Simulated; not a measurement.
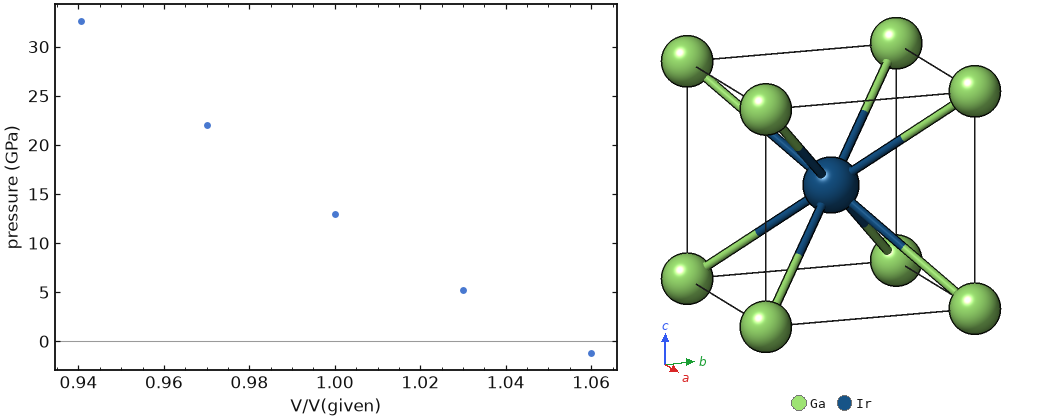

The picture above shows the pressure against V/V(given) for GaIr, space group Pm-3m (No. 221). The conventional cell is drawn beside the plot.

The given structure:
```
CELL_PARAMETERS angstrom
3.00400 0.00000 0.00000
0.00000 3.00400 0.00000
0.00000 0.00000 3.00400
ATOMIC_POSITIONS crystal
Ga 0.00000 0.00000 0.00000
Ir 0.50000 0.50000 0.50000
```

Computed with an electronic-structure code: periodic Kohn-Sham DFT of a crystal at fixed atoms, scaled to the stated factor times the given cell; pressure positive in compression. Level: PBE.

- method: frozen-core PAW
- relativity: scalar
- k mesh: 12×12×12
- occupations: Fermi–Dirac
- smearing width: 0.05 eV
- wave cutoff: 420 eV
- PAW set: soft_2

V(given) is 13.55 Å³/atom.

### Read off the course of the pressure.

It falls from 32.6 GPa at V/V(given) 0.941 to −1.3 GPa at 1.060, and changes sign near 1.054.

### What does the calculation give for the volume at zero pressure from a fit of the pressures?

14.3 Å³/atom.

### What does the calculation give for the bulk modulus from that fit?

212 GPa.

Note: no spin-orbit coupling on heavy atoms.

Cost: 5 timed runs behind this (inputs of 2 atoms) needed 2.6 to 14 s of wall time each (median 3 s), on one thread (processor not recorded). Launch command: `dft run input.yaml --threads 1 --pin off --max-ram 2048MiB --backend cpu --events-out ev --progress --plain --runs-dir out`. The program was a development build.
